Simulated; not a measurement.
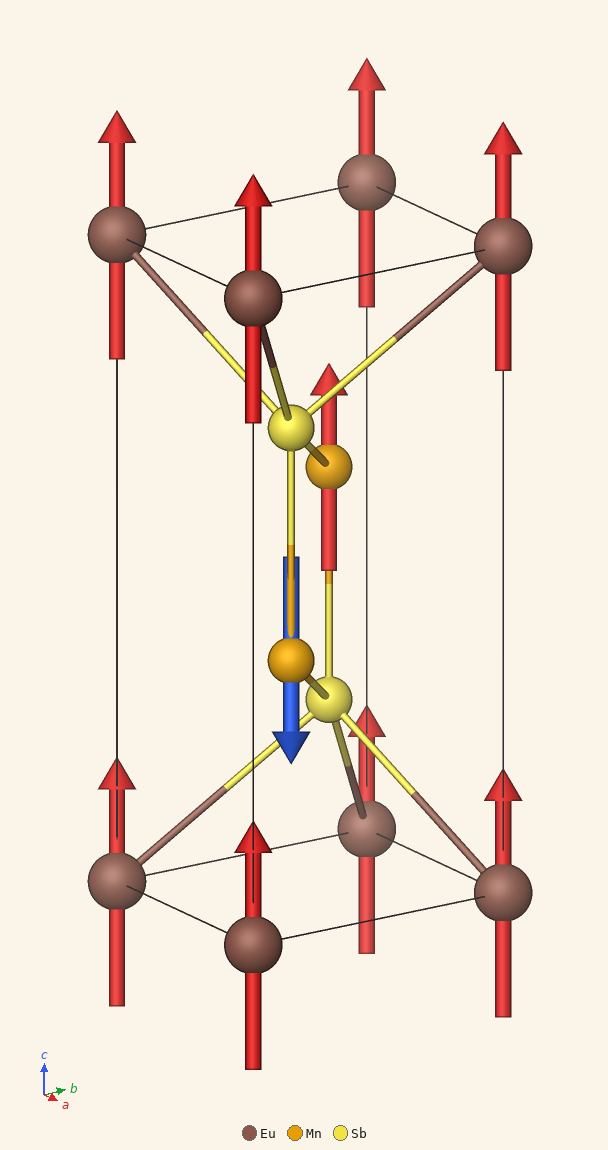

A ball-and-stick rendering, viewed slightly off an axis. One simulation cell is framed, with atoms on its boundary repeated. Arrows are the site magnetic moments above 0.25 μB; longer means larger, and red and blue are up and down (without spin-orbit coupling the axis itself is arbitrary).

This is the lowest state found for EuMn$_{2}$Sb$_{2}$. All computed values are from the program, DFT, PAW plane waves, PBE. Settings: plane waves to 420 eV, a 6×6×3 mesh of k-points, Gaussian smearing of 0.011 eV, collinear spins.

Q: Classify the order and state the moments.

A: Ferrimagnetic (within this cell). Site moments: 1 Eu +6.8 μB, 1 Mn +4.0 μB and 1 Mn −4.0 μB. The net spin moment of the whole cell is 7.0 μB.

About the cell: it is a structure as deposited in the Crystallography Open Database, scaled to 101.3 % of the listed volume, and it is unrelaxed. It was run through an electronic-structure code as a DFT input.

Cost: the run behind this (5 atoms in its input) took 3.7 min of wall time on one thread (processor not recorded). The program was a development build.
